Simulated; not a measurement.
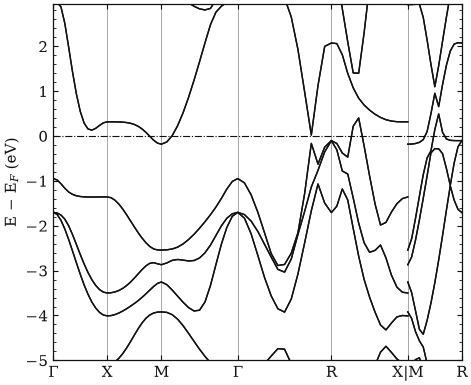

Band structure. Energies are counted from the Fermi level.

Which system does the plot belong to?
A. TiO$_{2}$, space group I4/m (No. 87), 12 atoms in the primitive cell (a = 8.702 Å, c = 3.775 Å (tetragonal axes)); PBE
B. CsCl-type IrGa, space group Pm-3m (No. 221), 2 atoms in the cell (cubic a = 3.004 Å); PBEsol+SOC
C. wurtzite GaAs, space group P6_3mc (No. 186), 4 atoms in the cell (a = 3.994 Å, c = 6.586 Å (hexagonal axes)); LDA

B. A metal: bands cross the Fermi level along this path. A simple cubic lattice: the path Γ–X–M–Γ–R–X|M–R runs through the special points of its Brillouin zone.

Level of theory: PBEsol, built-in PAW, spin-orbit coupling, no magnetisation, 9×9×9 k mesh, 420 eV cutoff, Fermi-Dirac smearing of 0.05 eV.

The PAW data sets were made with another functional. The cell is at 4 GPa in this functional. Bands are joined in order of energy, so crossings between the computed points show as kinks or gaps.

Time and hardware: 3 timed runs behind this (inputs of 2 to 12 atoms) took 7 to 24 s of wall time each, on 1 to 4 threads of Arm Neoverse V2 or Intel Xeon at 2.3 GHz. The hosts were shared, and the program was a development build.
